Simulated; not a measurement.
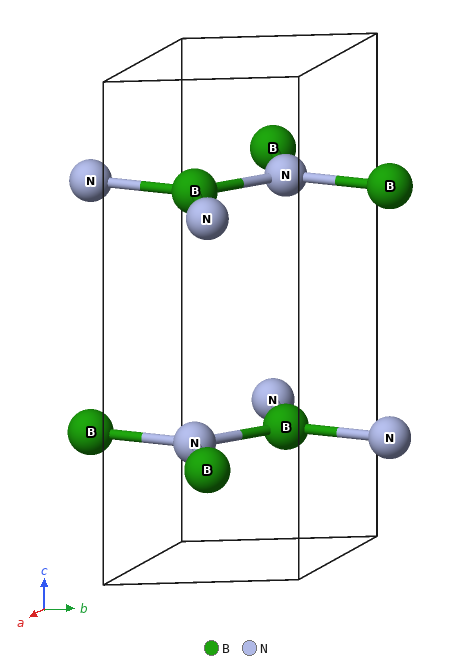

The image is a ball-and-stick drawing of a crystal, viewed slightly off an axis. One conventional unit cell is framed, with atoms on its boundary repeated. Periodic images bonded to atoms of the box are shown as well.

BN, space group P6_3/mmc (No. 194), a = 2.506 Å, b = 2.506 Å, c = 6.614 Å, α = 90.00°, β = 90.00°, γ = 120.00°. The structure was taken from a measured structure from the Crystallography Open Database. Earlier steps of the study may have refined or changed the cell and positions. A calculation with the program used it as input.

This one geometry was computed with an electronic-structure code (DFT, plane waves, PAW) at three levels of theory: r2SCAN, PBE+D3(BJ) and PBEsol.

> How does the band gap change with the level of theory?

PBEsol: a gap of 4.12 eV, indirect; PBE+D3(BJ): a gap of 4.23 eV, indirect; r2SCAN: a gap of 4.78 eV, indirect.

> Collect the results in a table.

| level | cutoff (eV) | k-mesh of the run's cell | gap (eV) | pressure (GPa) |
| --- | --- | --- | --- | --- |
| r2SCAN | 500 | 12×12×4 | 4.78 | -1.3 |
| PBE+D3(BJ) | 420 | 12×12×4 | 4.23 | 0.0 |
| PBEsol | 420 | 12×12×4 | 4.12 | -0.2 |

Gaps are taken on the k-mesh, the band path or extra points of each run.

Wall times with 4 atoms in the input: PBE+D3(BJ) single point, 65 s on one thread of Arm Neoverse N1; PBEsol single point, 66 s on one thread of Intel Xeon Platinum 8259CL (Skylake/Cascade Lake); r2SCAN single point, 71 s on one thread of Intel Xeon Platinum 8259CL (Skylake/Cascade Lake). The times give a sense of scale, and aren't a controlled comparison. The hosts were shared, and the program was a development build.
